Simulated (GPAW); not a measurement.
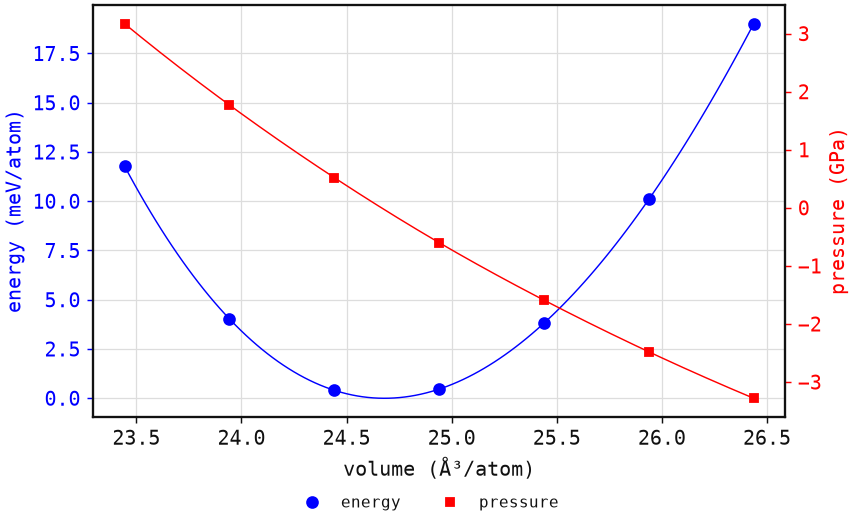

Plotted: energy and pressure against volume for ZnCdSeS, space group P3m1 (No. 156).

Cell as given: a = 4.108 Å, b = 4.108 Å, c = 6.828 Å, α = 90.00°, β = 90.00°, γ = 120.00°; 4 atoms.

How it was computed, with GPAW 26.7.0: PAW DFT in plane waves, on a grid or in atomic orbitals, no spin polarisation; energies at scaled volumes of the given cell, shape and fractions fixed, counted from the fit's minimum, third-order Birch-Murnaghan fit. Level: PBE.

| setting | value |
| --- | --- |
| k mesh | 8×8×4 |
| occupations | Fermi–Dirac |
| smearing width | 0.05 eV |
| potentials | GPAW PAW data sets (gpaw data 1.2.1) |
| wave cutoff | 600 eV |
| program settings | basis pw |

Give the fitted equation-of-state parameters.

A third-order Birch–Murnaghan fit gives V0 = 24.68 Å³/atom, B0 = 55.4 GPa and B′ = 4.6.

How does the pressure vary with volume?

It falls from 3.17 GPa at volume 23.44 Å³/atom to −3.28 GPa at 26.44 Å³/atom, and changes sign near 24.67 Å³/atom.

Limits of the calculation: the atomic fractions, and in a volume scan the shape, are frozen while scaling, which makes layered, chain and framework solids too stiff.

A run of the PBE equation of state behind this (4 atoms in its input) took 4.6 min of wall time on one thread of Intel Xeon 6975P-C (Granite Rapids). The host was shared with other jobs.
